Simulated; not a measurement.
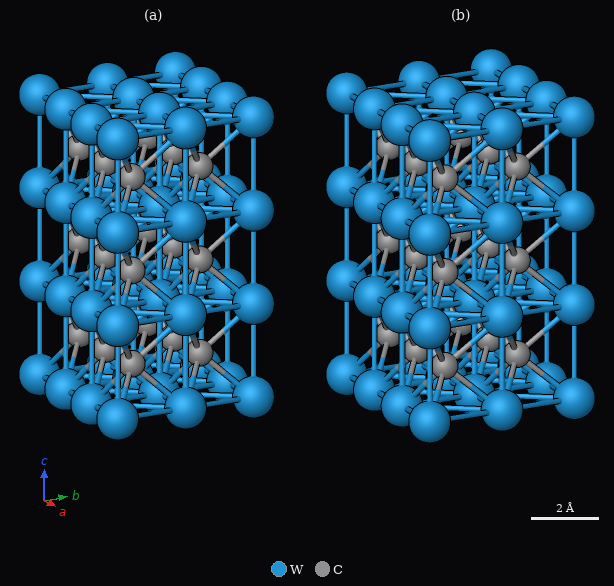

Left: a symmetric starting cell of WC. Right: the same structure after one change, at the same scale. A ball-and-stick model of the cell of the calculation, repeated 3 × 2 × 3 with one cell outlined, seen slightly off an axis.

Computed with DFT PBE, scalar-relativistic, plane waves, PAW. Set-up: plane-wave cutoff 420 eV; k-point mesh 18 × 18 × 14; occupations gaussian; smearing width 0.1 eV; no spin polarisation.

### Which change leads from the left to the right?

The cell is strained by +0.5 % along c and +6.5 % across it (volume +13.9 %), the atoms keeping their fractional coordinates. No relaxation follows. The starting cell wasn't computed here and needn't be at equilibrium, so the pressure needn't be due to the change alone.

### How do the computed properties respond?

The pressure is −30.8 GPa (not all of it need come from the change, since the unchanged cell can be under pressure at this level too). The principal stresses (compression positive) are −13.3 GPa along c and −39.5 GPa across it. All forces vanish by symmetry. Among the bonded contacts that change: W–W 2.901 → 3.088 Å, C–W 2.192 → 2.280 Å, W–W 2.829 → 2.843 Å. The space group stays P-6m2 (No. 187).

The PBE single point behind this (2 atoms in its input) took 6.8 s of wall time on one thread (processor not recorded). The program was a development build.
